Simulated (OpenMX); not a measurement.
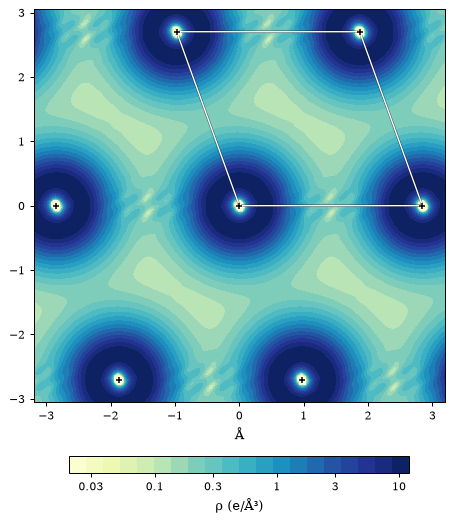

The valence charge density (pseudo) on a plane through atoms (crosses mark nuclei in the plane).

The calculation used OpenMX 3.8.5, Kohn-Sham DFT of a periodic cell, PBE, OpenMX 2013 PBE set.

Candidates:
A. Ag, a = 2.84 Å, b = 2.84 Å, c = 2.87 Å, α = 109.81°, β = 108.05°, γ = 109.12°. Space group P-1; a structure from a database of computed crystals, not necessarily the ambient phase; changed on purpose from its base cell (cell strained at random at fixed volume).
B. HfO₂, a = 5.22 Å, b = 5.00 Å, c = 5.03 Å, α = 90.00°, β = 90.00°, γ = 90.00°. Space group Pca2₁; a cell that goes back to a database of computed crystals (as listed there, or changed since), not necessarily the ambient phase; computed pressure about 5 GPa in this cell.
C. Si, a = 2.63 Å, b = 2.64 Å, c = 2.66 Å, α = 60.53°, β = 76.03°, γ = 60.26°. Space group P-1; a structure from a database of computed crystals, not necessarily the ambient phase; changed on purpose from its base cell (cell strained at random at fixed volume); computed pressure about 4 GPa in this cell.

### Which candidate gave the map?

Candidate A: Ag on the (100) plane of the conventional cell, which holds Ag. Ag–Ag (2.84 Å): ρ at the midpoint is about 0.23 e/Å³.

Timing: 3 timed runs behind this (PBE single point) took 22 s to 9.4 min of wall time each, on one thread of Arm Neoverse V1 or Arm Neoverse V2. Launch command of the longest: `openmx HfO2.dat -nt 1 > HfO2.std`. The hosts were shared, so the times are rough.
